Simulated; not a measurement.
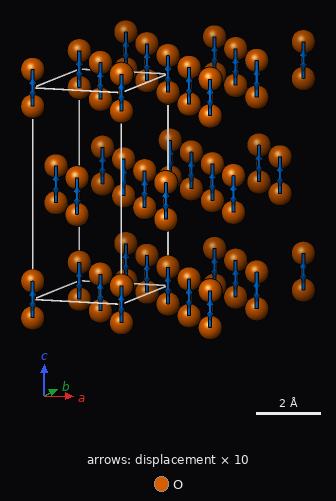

A relaxation of solid O (set up in Fmmm) (coarse preliminary run). The starting structure is drawn; blue arrows show the displacements (the part carried along by the change of the cell is left out), magnified 10 times.

Style: ball-and-stick. Shown: the conventional cell (4 times the calculation's cell), repeated 2 × 2 × 1 with one cell outlined, slightly off an axis. Lengths and directions refer to the drawn axes.

Theory: DFT PBE+D3(BJ), scalar-relativistic, plane waves, PAW.

Input file:
```yaml
crystal:
  lattice:
    - [0.0, 2.10755, 3.34485]
    - [1.47835, 0.0, 3.34485]
    - [1.47835, 2.10755, 0.0]
  atoms:
    - { symbol: O, position: [0.0871, 0.0871, 0.9129] }
    - { symbol: O, position: [0.9129, 0.9129, 0.0871] }
basis:
  ecutwfc: 420
kpoints:
  mp_grid: { grid: [8, 8, 8] }
hamiltonian:
  xc: pbe
  dispersion: d3bj
scf:
  occupations: { method: gaussian, width: 0.1 }
output:
  forces: true
  stress: true
  eigenvalues: true
relax:
  adjacent_minimum: "off"
  f_tol: 0.05
  max_steps: 80
  cell: { stress_tol: 0.5 }
```

> What did the optimiser do to the structure, and how much energy did it gain?

The largest moves relative to the cell, 0.096 Å, are those of O1 and O2. O1 goes along −c. Cell: a 2.957 → 3.290 Å (+11.3 %), b 4.215 → 3.504 Å (−16.9 %), c 6.690 → 8.059 Å (+20.5 %). Volume +11.4 %. Among the contacts that change: O1–O2 1.165 → 1.213 Å. The space group stays Fmmm (No. 69). The energy falls by 0.255 eV per cell of the calculation in 12 accepted moves (17 points after the start). The largest force component goes from 3.8 to 0.028 eV/Å. Pressure: 11.67 GPa at the start and 0.08 GPa at the end. The line search rejected the trial step at point 13 of the run, counted from 0. The SCF was repeated 4 times at an unchanged geometry on a basis and grid sized afresh for the cell, which shifted the energy by 23.1 meV per cell of the calculation at most. The run took roughly 28 core-seconds on a shared host.
